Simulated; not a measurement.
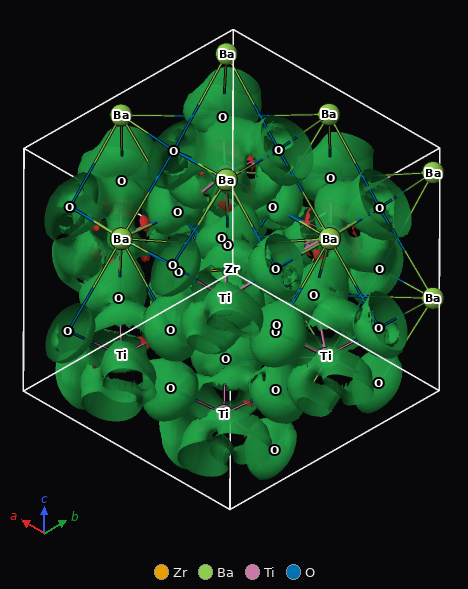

Figure 1: Zr on a barium site in BaTiO3 (40-site supercell, charge −1 at the neutral defect's positions). Change of density from the neutral defect, for each electron added, positive where density is gained: green surfaces at +0.002 and red ones at −0.002 1/Å³, in the supercell (defect at the centre) seen at an oblique angle (the regions close to the nuclei are left out). Cores are masked to 1.0 Å (Zr), 1.0 Å (Ba), 1.0 Å (Ti) and 0.6 Å (O).

Host space group Amm2; k mesh 2×2×2, Gaussian smearing of 0.05 eV; spin-polarised; the charge is compensated by a uniform background, with no correction for the cell's size. The Zr atom has relaxed 0.8 Å away from where it was put; distances are from its end position. Periodic copies of the defect are only 8.0 Å apart, so its states may overlap. The defect started at one place with small seeded moments; other sites and spin states weren't tried.

Method: DFT PBE, scalar-relativistic, plane waves, PAW.

The plotted fields are those of the smooth pseudo-waves, so they aren't physical inside the PAW spheres.

Question: Does the defect hold the charge?

Answer: The map is the change of the whole density, so it holds the host's screening as well as the carrier: under 10 % of it stands above the even share that like atoms far from the site hold, and about 15 % lies on the seven atoms within 2.4 Å of the site, out of 40.
Shares are sums over atomic cells sized by the Bader volumes.
The moment goes from 0.1 to 0.5 μB; a value that isn't whole means levels partly filled, by the smearing or over the k-points.
The charged cell has no gap at its Fermi level and the moment changes by less than the charge: the charge is exchanged largely with partly filled bands or levels, so in this small cell it isn't a clean charge state of the defect, whatever the isolated defect does.
The neutral cell has no gap at its Fermi level: its highest electrons sit in a partly filled band, so moments needn't be whole; PBE's narrow gaps, its spreading of carriers and the small cell can add to this.

Run times: 4 timed runs behind this (inputs of 40 atoms) took 9.3 s to 14 min of wall time each, on 4 threads of Arm Neoverse V2. Launch command: `dft run input.yaml --threads 4 --pin off --max-ram 10240MiB --backend cpu --events-out ev --progress --plain --runs-dir out`. The machines were shared with other jobs. The program was a development build.
